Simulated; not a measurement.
**Single-point calculation of In₃Sb₃BF₃ (part 2 of 2)**

Continued. System: In₃Sb₃BF₃ (slab, 20 atoms in the cell). Method: DFT PBE+D3(BJ), scalar-relativistic, plane waves, PAW, no spin polarisation; cutoff 420 eV, 2×3×1 k-mesh, Gaussian smearing of 0.1 eV. The structure derives from an entry of the Crystallography Open Database. It belongs to a series of runs on one base structure; here: the whole at its places in the relaxed adsorbed structure.

Geometry of the input (Å; fractional positions):
```
9.2586  0.0000  0.0000
0.0000  6.5469  0.0000
0.0000  0.0000  22.6293
In 0.2500  0.5000  0.3535
In 0.7500  0.5000  0.3535
Sb 0.5000  0.2500  0.3535
Sb 0.0000  0.2500  0.3535
In 0.4995  0.0722  0.4693
In -0.0005  0.0719  0.4693
Sb 0.7496  0.8206  0.4439
Sb 0.2497  0.8206  0.4438
In 0.7462  0.5039  0.5308
In 0.2461  0.5039  0.5307
Sb -0.0031  0.3030  0.5757
Sb 0.4969  0.3034  0.5757
B  0.1453  -0.0674  0.6633
F  0.2011  0.0753  0.6976
F  0.2204  -0.1353  0.6168
F  0.0224  -0.1588  0.6774
B  0.6445  0.9335  0.6635
F  0.7203  0.8662  0.6172
F  0.6996  1.0766  0.6980
F  0.5213  0.8421  0.6772
```

**Output, continued**
```
  k-point 1: bands = ["-29.0332", "-29.0330", "-29.0199", "-29.0197", "-29.0078", "-29.0073", "-28.9864", "-28.9848", "-28.9837", "-28.9833", "-28.7580", "-28.7567", "-28.7444", "-28.7440", "-28.7230", "-28.7223", "-28.7103", "-28.7100", "-28.7000", "-28.6993", "-28.6576", "-28.6572", "-28.6570", "-28.6559", "-28.5746", "-28.5743", "-28.5607", "-28.5602", "-28.5373", "-28.5368", "-27.8110", "-27.7869", "-26.8784", "-26.8626", "-26.7957", "-26.7840", "-15.1840", "-15.1706", "-15.1253", "-15.1163", "-15.1139", "-15.1095", "-15.0894", "-15.0864", "-15.0845", "-15.0801", "-15.0755", "-15.0530", "-15.0505", "-15.0235", "-15.0150", "-14.9968", "-14.9846", "-14.9818", "-14.9681", "-14.9522", "-14.8845", "-14.8717", "-14.8544", "-14.8389", "-14.8340", "-14.8265", "-14.8046", "-14.7971", "-14.7941", "-14.7883", "-10.8700", "-10.8538", "-10.1525", "-9.8945", "-9.8708", "-9.7664", "-9.7321", "-9.5579", "-9.3267", "-9.3226", "-9.1750", "-8.8617", "-8.6823", "-8.6505", "-7.2265", "-7.1479", "-7.0573", "-7.0344", "-6.9305", "-6.9009", "-6.7967", "-6.7577", "-6.0303", "-5.9797", "-5.8419", "-5.5845", "-5.4986", "-5.3538", "-4.7172", "-3.8393", "-2.6123", "-2.5447", "-2.4759", "-2.1648", "-2.1073", "-1.8090", "-1.4101", "-1.2610", "-1.2250", "-1.0951", "-0.9724", "-0.9369", "-0.2225", "0.1238", "0.7450", "1.0631", "1.2635", "1.4829", "1.7248", "1.7554", "2.1229", "2.3229", "2.7672", "2.9816", "3.3017", "3.4835", "3.5286", "3.5821", "3.7835", "3.8323", "4.0189", "4.2541", "4.3042", "4.3556"]
  k-point 2: bands = ["-29.0331", "-29.0330", "-29.0199", "-29.0197", "-29.0077", "-29.0074", "-28.9857", "-28.9855", "-28.9836", "-28.9834", "-28.7574", "-28.7572", "-28.7443", "-28.7441", "-28.7229", "-28.7225", "-28.7103", "-28.7100", "-28.6998", "-28.6995", "-28.6574", "-28.6573", "-28.6565", "-28.6565", "-28.5746", "-28.5744", "-28.5605", "-28.5604", "-28.5371", "-28.5369", "-27.7995", "-27.7989", "-26.8709", "-26.8687", "-26.7911", "-26.7897", "-15.1778", "-15.1774", "-15.1209", "-15.1209", "-15.1120", "-15.1120", "-15.0884", "-15.0884", "-15.0807", "-15.0802", "-15.0644", "-15.0643", "-15.0403", "-15.0400", "-15.0068", "-15.0065", "-14.9810", "-14.9809", "-14.9626", "-14.9626", "-14.8735", "-14.8733", "-14.8479", "-14.8476", "-14.8287", "-14.8282", "-14.8014", "-14.8008", "-14.7921", "-14.7914", "-10.8632", "-10.8597", "-10.0824", "-10.0816", "-9.8600", "-9.8586", "-9.7579", "-9.7569", "-9.2604", "-9.2595", "-8.8424", "-8.8419", "-8.7094", "-8.7087", "-7.1997", "-7.1969", "-7.0430", "-7.0392", "-6.9185", "-6.9155", "-6.7708", "-6.7690", "-6.0012", "-5.9989", "-5.8005", "-5.8000", "-4.9024", "-4.9007", "-4.0401", "-4.0389", "-3.0920", "-3.0915", "-2.3772", "-2.3764", "-2.0668", "-2.0666", "-2.0391", "-2.0383", "-1.3508", "-1.3490", "-1.0484", "-1.0475", "0.3061", "0.3076", "1.2580", "1.2599", "1.5908", "1.5930", "1.9260", "1.9282", "2.2193", "2.2208", "2.8444", "2.8470", "3.2274", "3.2306", "3.4952", "3.4998", "3.7098", "3.7105", "4.1139", "4.1160", "4.3116", "4.3128"]
  k-point 3: bands = ["-29.0331", "-29.0330", "-29.0199", "-29.0197", "-29.0077", "-29.0074", "-28.9857", "-28.9855", "-28.9836", "-28.9834", "-28.7574", "-28.7572", "-28.7443", "-28.7441", "-28.7229", "-28.7225", "-28.7103", "-28.7100", "-28.6998", "-28.6995", "-28.6574", "-28.6573", "-28.6565", "-28.6565", "-28.5746", "-28.5744", "-28.5605", "-28.5604", "-28.5371", "-28.5369", "-27.7994", "-27.7988", "-26.8709", "-26.8686", "-26.7911", "-26.7898", "-15.1775", "-15.1771", "-15.1208", "-15.1208", "-15.1121", "-15.1121", "-15.0883", "-15.0882", "-15.0806", "-15.0801", "-15.0644", "-15.0643", "-15.0397", "-15.0393", "-15.0050", "-15.0046", "-14.9805", "-14.9804", "-14.9627", "-14.9626", "-14.8757", "-14.8756", "-14.8497", "-14.8494", "-14.8300", "-14.8295", "-14.8013", "-14.8007", "-14.7916", "-14.7910", "-10.8648", "-10.8595", "-9.9229", "-9.9120", "-9.8038", "-9.8025", "-9.7565", "-9.7482", "-9.3308", "-9.3222", "-9.0913", "-9.0908", "-8.7204", "-8.6998", "-7.2032", "-7.1905", "-7.0425", "-7.0375", "-6.9203", "-6.9172", "-6.7681", "-6.7663", "-5.9960", "-5.9933", "-5.5032", "-5.4994", "-4.9865", "-4.9810", "-4.6183", "-4.6128", "-2.7336", "-2.7314", "-2.6716", "-2.6710", "-2.0012", "-1.9944", "-1.6743", "-1.6731", "-1.3794", "-1.3772", "-0.9579", "-0.9539", "0.3855", "0.3919", "1.1566", "1.1769", "1.5544", "1.6045", "2.0074", "2.0444", "2.7511", "2.7590", "3.0777", "3.1685", "3.4330", "3.4372", "3.6149", "3.6352", "3.8321", "3.8861", "4.0852", "4.1535", "4.2517", "4.3273"]
```

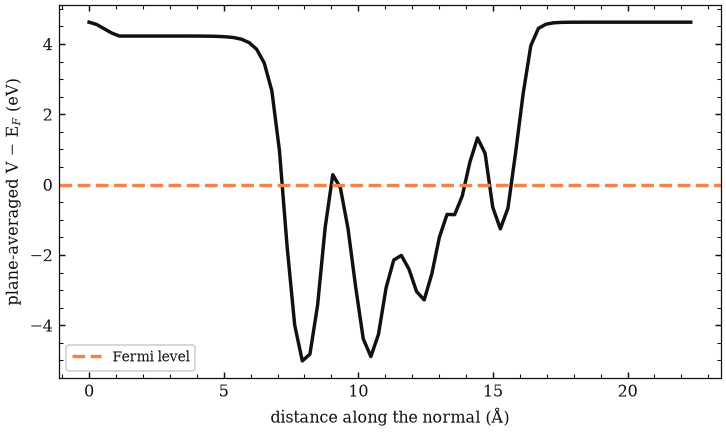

**Figure 1.** Plane average of the electrostatic potential energy of an electron across the cell, from the Fermi level. The vacuum level lies 4.62 eV above the Fermi level on the upper side and 4.23 eV on the lower.

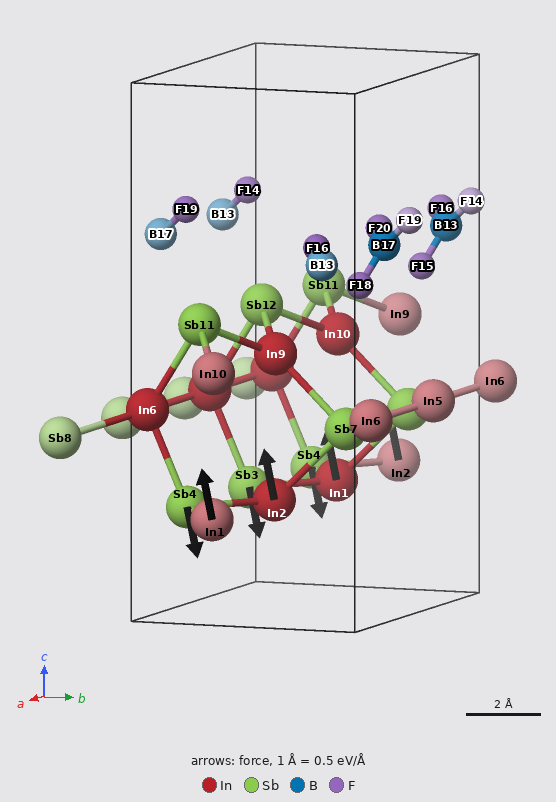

**Figure 2.** Forces on the atoms as black arrows (ball-and-stick view of the cell of the calculation, with the vacuum cut short, seen slightly off an axis; neighbours outside the cell are drawn fainter; atoms are numbered from 1 in the order of the input); the smallest are left out. The largest act on Sb3, Sb4 (0.72 eV/Å); In1, In2 (0.72 eV/Å). The geometry is not a stationary point of this energy.

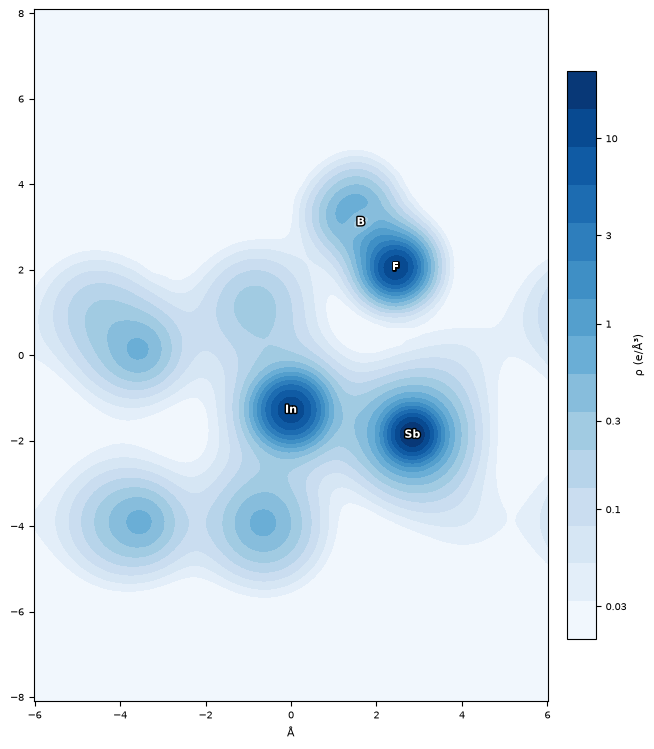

**Figure 3.** Valence charge density (pseudo) on the (110) plane of the calculation cell, a cut from vacuum to vacuum. Atoms in the plane: In, Sb, B and F. B–F (1.34 Å): ρ is about 2.2 e/Å³ halfway. In–Sb (2.90 Å): ρ at the midpoint is about 0.32 e/Å³. The density dies away to nearly zero in the vacuum. In a PAW calculation such maps are meaningful between the atoms, not at the nuclei.

**Results in brief**

```tsv
quantity	value
outcome	converged
electrons treated	216
free energy	−77662.7422 eV
vacuum level above the Fermi level, top face	4.62 eV
vacuum level above the Fermi level, bottom face	4.23 eV
Fermi energy	−0.355 eV
gap on the k-point mesh	0.24 eV
work function (upper face)	4.62 eV
largest force (length of the vector)	0.720 eV/Å
wall time	35 s (CPU time 100 s)
peak memory	2.9 GiB
```

Hardware: 4 threads of Arm Neoverse V1. The host was shared with other jobs. The program was a development build.
